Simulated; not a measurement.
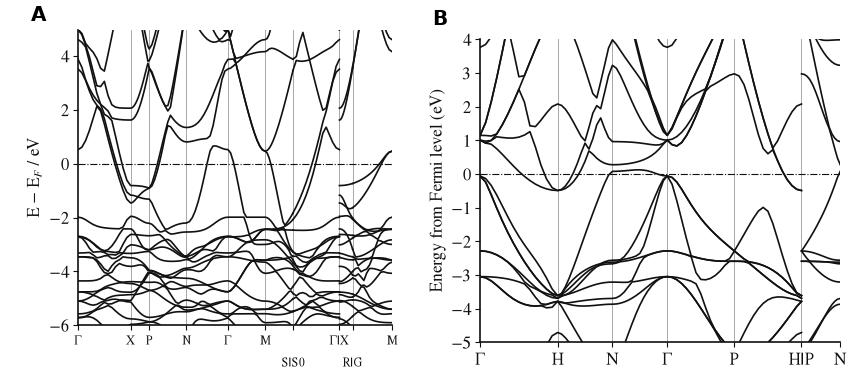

Two computed band structures (energies from the Fermi level, put mid-gap where there is a gap).

Match each plot to its system.
1. CdAu3, space group I4/mmm (No. 139), 4 atoms in the cell; PBE, the program
2. Hg4Pt, space group Im-3m, 5 atoms in the cell; LDA, the program

A is 1 (CdAu3: metal, path Γ–X–P–N–Γ–M–S|S0–Γ|X–R|G–M); B is 2 (Hg4Pt: metal, path Γ–H–N–Γ–P–H|P–N).

Wall times: LDA single point (5 atoms), 40 s; PBE single point (4 atoms), 91 s. They ran on one thread (processor not recorded). This isn't a like-for-like benchmark. The program was a development build.
